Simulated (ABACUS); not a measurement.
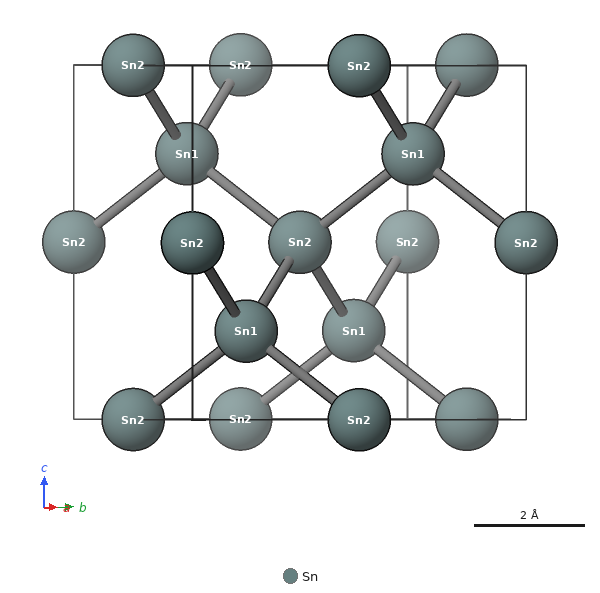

The structure as given in the input (ball-and-stick view of the cell 4 times as large as that of the calculation, set on its symmetry axes, seen at an oblique angle; atoms are numbered from 1 in the order of the input).

## Geometry relaxation of Sn (part 1 of 2)

The run: geometry relaxation of Sn (Fd-3m, 2 atoms in the cell). Method and program: Kohn-Sham DFT of a periodic cell, rSCAN, SG15 ONCV 1.2 PBE, no spin polarisation (ABACUS 3.10.1).

The structure derives from an entry of the Crystallography Open Database.

Log:
```
ABACUS v3.10.1

               Atomic-orbital Based Ab-initio Computation at UStc

 ------------------------------------------------------------------------------------

 READING GENERAL INFORMATION
                           global_out_dir = OUT.Sn/
                           global_in_card = INPUT
                               pseudo_dir = ./
                              orbital_dir =
                                    DSIZE = 4
                                    GSIZE = 1

 READING UNITCELL INFORMATION
                                    ntype = 1
                  lattice constant (Bohr) = 1.88973
              lattice constant (Angstrom) = 1

 READING ATOM TYPE 1
                               atom label = Sn
                      L=0, number of zeta = 1
                      L=1, number of zeta = 1
                      L=2, number of zeta = 1
             number of atom for this type = 2

                        TOTAL ATOM NUMBER = 2
DIRECT COORDINATES
    atom                   x                   y                   z     mag                  vx                  vy                  vz
taud_Sn1            0.7500000000        0.7500000000        0.7500000000  0.0000        0.0000000000        0.0000000000        0.0000000000
taud_Sn2            0.5000000000        0.5000000000        0.5000000000  0.0000        0.0000000000        0.0000000000        0.0000000000

                          Volume (Bohr^3) = 456.228
                             Volume (A^3) = 67.6059

 Lattice vectors: (Cartesian coordinate: in unit of a_0)
                   +0            +3.23334            +3.23334
             +3.23334                  +0            +3.23334
             +3.23334            +3.23334                  +0
 Reciprocal vectors: (Cartesian coordinate: in unit of 2 pi/a_0)
            -0.154639           +0.154639           +0.154639
            +0.154639           -0.154639           +0.154639
            +0.154639           +0.154639           -0.154639
 The esolver type has been set to : ksdft_pw

                PAO radial cut off (Bohr) = 10

 Read in pseudopotential file is Sn_ONCV_PBE-1.2.upf
                     pseudopotential type = NC
          exchange-correlation functional = PBE
                 nonlocal core correction = 0
                        valence electrons = 14
                                     lmax = 2
                           number of zeta = 0
                     number of projectors = 6
                           L of projector = 0
                           L of projector = 0
                           L of projector = 1
                           L of projector = 1
                           L of projector = 2
                           L of projector = 2
 XC functional updated to : MGGA_X_RSCAN+MGGA_C_RSCAN
          exchange-correlation functional = MGGA_X_RSCAN+MGGA_C_RSCAN
     initial pseudo atomic orbital number = 0

 SETUP THE ELECTRONS NUMBER
            electron number of element Sn = 14
      total electron number of element Sn = 28
            AUTOSET number of electrons:  = 28
                           occupied bands = 14
                                   NBANDS = 18
                                   NLOCAL = 18

%%%%%%%%%%%%%%%%%%%%%%%%%%%%%%%%%%%%%%%%%%%%%%%%%%%%%%%%%%%%%%%%%%%%%%%%%%%%%%%%%%%%%%%%%%%%%%%%%%%%%%%%%%
 Warning: the number of valence electrons in pseudopotential > 4 for Sn: [Kr] 4d10 5s2 5p2
 Pseudopotentials with additional electrons can yield (more) accurate outcomes, but may be less efficient.
 If you're confident that your chosen pseudopotential is appropriate, you can safely ignore this warning.
%%%%%%%%%%%%%%%%%%%%%%%%%%%%%%%%%%%%%%%%%%%%%%%%%%%%%%%%%%%%%%%%%%%%%%%%%%%%%%%%%%%%%%%%%%%%%%%%%%%%%%%%%%

 SETUP THE PLANE WAVE BASIS
 energy cutoff for charge/potential (unit:Ry) = 336
            fft grid for charge/potential = [ 54, 54, 54 ]
                        fft grid division = [ 1, 1, 1 ]
        big fft grid for charge/potential = [ 54, 54, 54 ]
                                     nbxx = 157464
                                     nrxx = 157464

 SETUP PLANE WAVES FOR CHARGE/POTENTIAL
                    number of plane waves = 47447
                         number of sticks = 1735

 PARALLEL PW FOR CHARGE/POTENTIAL
     PROC   COLUMNS(POT)             PW
        1           1735          47447
 --------------- sum -------------------
        1           1735          47447
                            number of |g| = 426
                                  max |g| = 30.3219
                                  min |g| = 0

----------- Double Check Mixing Parameters Begin ------------
mixing_type: broyden
mixing_beta: 0.7
mixing_gg0: 1
mixing_gg0_min: 0.1
mixing_ndim: 8
----------- Double Check Mixing Parameters End ------------

 LATTICE VECTORS: (CARTESIAN COORDINATE: IN UNIT OF A0)
                   +0            +3.23334            +3.23334
             +3.23334                  +0            +3.23334
             +3.23334            +3.23334                  +0
                       right hand lattice = 1
                                   NORM_A = 4.57264
                                   NORM_B = 4.57264
                                   NORM_C = 4.57264
                           ALPHA (DEGREE) = 60
                           BETA  (DEGREE) = 60
                           GAMMA (DEGREE) = 60

 The lattice vectors have been changed (STRU_SIMPLE.cif)

(for optimal symmetric configuration:)
                             BRAVAIS TYPE = 3
                     BRAVAIS LATTICE NAME = 03. Cubic F (face-centered)
                                    ibrav = 3
                                    IBRAV = 3
                                  BRAVAIS = FACE CENTERED CUBIC
                       LATTICE CONSTANT A = 6.46669
Original cell was already a primitive cell.
                        ROTATION MATRICES = 48
              PURE POINT GROUP OPERATIONS = 24
                   SPACE GROUP OPERATIONS = 48
                                       C2 = 3
                                       C3 = 8
                                       C4 = 0
                                       C6 = 0
                                       S1 = 6
                                       S3 = 0
                                       S4 = 6
                                       S6 = 0
                              POINT GROUP = T_d
               POINT GROUP IN SPACE GROUP = O_h

 SETUP K-POINTS
                                    nspin = 1
                   Input type of k points = Monkhorst-Pack(Gamma)
                                   nkstot = 64
                       right hand lattice = 1
(for reciprocal lattice: )
                             BRAVAIS TYPE = 2
                     BRAVAIS LATTICE NAME = 02. Cubic I (body-centered)
                                    ibrav = 2
                       right hand lattice = 1
(for k-lattice: )
                             BRAVAIS TYPE = 2
                     BRAVAIS LATTICE NAME = 02. Cubic I (body-centered)
                                    ibrav = 2
                       right hand lattice = 1
                        ROTATION MATRICES = 48
                               nkstot_ibz = 8
K-POINTS REDUCTION ACCORDING TO SYMMETRY
     IBZ    DIRECT_X    DIRECT_Y    DIRECT_Z  WEIGHT  ibz2bz
       1  0.00000000  0.00000000  0.00000000  0.0156       0
       2  0.25000000  0.25000000  0.25000000  0.1250       1
       3  0.50000000  0.50000000  0.50000000  0.0625       2
       4  0.25000000  0.25000000  0.00000000  0.0938       5
       5  0.50000000  0.50000000  0.25000000  0.3750       6
       6  0.50000000  0.25000000  0.25000000  0.1875       7
       7  0.50000000  0.50000000  0.00000000  0.0469      10
       8  0.50000000  0.25000000 -0.25000000  0.0938      27

                               nkstot now = 8
[... K-POINTS DIRECT COORDINATES: 8 rows ...]

           k-point number in this process = 2
       minimum distributed K point number = 2
[... stars of the k points ...]

[... K-POINTS CARTESIAN COORDINATES: 2 rows ...]

[... K-POINTS DIRECT COORDINATES: 2 rows ...]

 SETUP PLANE WAVES FOR WAVE FUNCTIONS
     energy cutoff for wavefunc (unit:Ry) = 84
              fft grid for wave functions = [ 54, 54, 54 ]
                    number of plane waves = 6375
                         number of sticks = 451

 PARALLEL PW FOR WAVE FUNCTIONS
     PROC   COLUMNS(POT)             PW
        1            451           6375
 --------------- sum -------------------
        1            451           6375

 SETUP NONLOCAL PSEUDOPOTENTIALS IN PLANE WAVE BASIS
 Sn non-local projectors:
 projector 1 L=0
 projector 2 L=0
 projector 3 L=1
 projector 4 L=1
 projector 5 L=2
 projector 6 L=2
      TOTAL NUMBER OF NONLOCAL PROJECTORS = 36

 Init Non-Local PseudoPotential table :
 Init Non-Local-Pseudopotential done.

                                     npwx = 5961

 -------------------------------------------
 STEP OF RELAXATION : 1
 -------------------------------------------
                                 init_chg = atomic

 PW ALGORITHM --------------- ION=   1  ELEC=   1--------------------------------

 Notice: Threshold on eigenvalues was too large.
 hsover_error=0.28 > DRHO=0.0599225
 Origin diag ethr = 0.01
 New diag ethr = 0.000214009

 Density error is 0.0551728185882
                          Error Threshold = 0.000214008847562
----------------------------------------------------------
     Energy           Rydberg                 eV
----------------------------------------------------------
 E_KohnSham     -239.8916653015      -3263.8935508088
 E_Harris       -239.7477925819      -3261.9360620365
 E_Fermi        0.6337649880         8.6228150300
----------------------------------------------------------

 PW ALGORITHM --------------- ION=   1  ELEC=   2--------------------------------

 Density error is 0.00252269956937
                          Error Threshold = 0.000197045780672
----------------------------------------------------------
     Energy           Rydberg                 eV
----------------------------------------------------------
 E_KohnSham     -239.9671856036      -3264.9210572325
 E_Harris       -239.0374544025      -3252.2714152887
 E_Fermi        0.6637919798         9.0313532126
----------------------------------------------------------

 PW ALGORITHM --------------- ION=   1  ELEC=   3--------------------------------

 Density error is 0.000260405158948
                          Error Threshold = 9.00964131916e-06
----------------------------------------------------------
     Energy           Rydberg                 eV
----------------------------------------------------------
 E_KohnSham     -239.9731752285      -3265.0025502600
 E_Harris       -239.8057173222      -3262.7241685596
 E_Fermi        0.6734300481         9.1624858592
----------------------------------------------------------

 PW ALGORITHM --------------- ION=   1  ELEC=   4--------------------------------

 Density error is 1.72540809171e-05
                          Error Threshold = 9.30018424814e-07
----------------------------------------------------------
     Energy           Rydberg                 eV
----------------------------------------------------------
 E_KohnSham     -239.9734527724      -3265.0063264387
 E_Harris       -239.9876770596      -3265.1998577941
 E_Fermi        0.6774262633         9.2168571563
----------------------------------------------------------

 PW ALGORITHM --------------- ION=   1  ELEC=   5--------------------------------

 Density error is 7.37812821434e-08
                          Error Threshold = 6.1621717561e-08
----------------------------------------------------------
     Energy           Rydberg                 eV
----------------------------------------------------------
 E_KohnSham     -239.9734579631      -3265.0063970613
 E_Harris       -239.9713943175      -3264.9783197231
 E_Fermi        0.6774374370         9.2170091812
----------------------------------------------------------

 PW ALGORITHM --------------- ION=   1  ELEC=   6--------------------------------

 Density error is 4.31140453469e-09
                          Error Threshold = 2.63504579084e-10
----------------------------------------------------------
     Energy           Rydberg                 eV
----------------------------------------------------------
 E_KohnSham     -239.9734580223      -3265.0063978673
 E_KS(sigma->0) -239.9732392999      -3265.0034219965
 E_Harris       -239.9732233552      -3265.0032050573
 E_band         -15.2179662681       -207.0510532184
 E_one_elec     -101.5616992624      -1381.8178085314
 E_Hartree      62.5919627553        851.6073424758
 E_xc           -28.2063045687       -383.7664616579
 E_Ewald        -172.7969795017      -2351.0235184121
 E_entropy(-TS) -0.0004374448        -0.0059517416
 E_descf        0.0000000000         0.0000000000
 E_exx          0.0000000000         0.0000000000
 E_Fermi        0.6774375984         9.2170113775
----------------------------------------------------------

 charge density convergence is achieved
 final etot is -3265.0063979 eV
 EFERMI = 9.2170113775 eV

 STATE ENERGY(eV) AND OCCUPATIONS    NSPIN == 1
[... levels at 2 further k points ...]

------------------------------------------------------------------------------------------
 TOTAL-FORCE (eV/Angstrom)
------------------------------------------------------------------------------------------
                       Sn1         0.0000000000         0.0000000000         0.0000000000
                       Sn2         0.0000000000         0.0000000000         0.0000000000
------------------------------------------------------------------------------------------

----------------------------------------------------------------
 TOTAL-STRESS (KBAR)
```
